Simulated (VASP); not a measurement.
WO3, space group Pm-3m (No. 221), a = 3.806 Å, b = 3.806 Å, c = 3.806 Å, α = 90.00°, β = 90.00°, γ = 90.00°

```tsv
site	Wyckoff	x	y	z
W	1a	0.0000	0.0000	0.0000
O	3d	0.5000	0.0000	0.0000
```

Origin: a cell listed in the Materials Project, as set up for an electronic-structure calculation.

Question: Describe the coordination of W.

Answer: WO6: an essentially ideal octahedron (coordination number 6, S = 0.00; next best trigonal prism, S = 16.7). Bonds: 6 × W–O 1.90 Å. The next neighbour, not counted, lies at 3.81 Å.

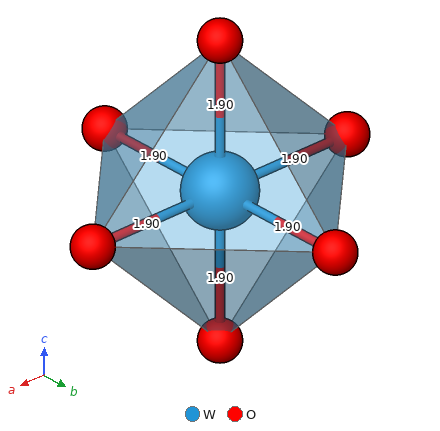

The polyhedron about W. The shape measure S (0 to 100) is the computed least-squares distance from an ideal polyhedron; S = 0 means ideal.

Time and hardware: the PBE single point behind this (4 atoms in its input) took 12 s on one MPI rank of AMD EPYC 9R45 (Zen 5). Command: `mpirun -np 1 vasp_std > vasp.out`. The host was shared with other jobs, which can slow a run.
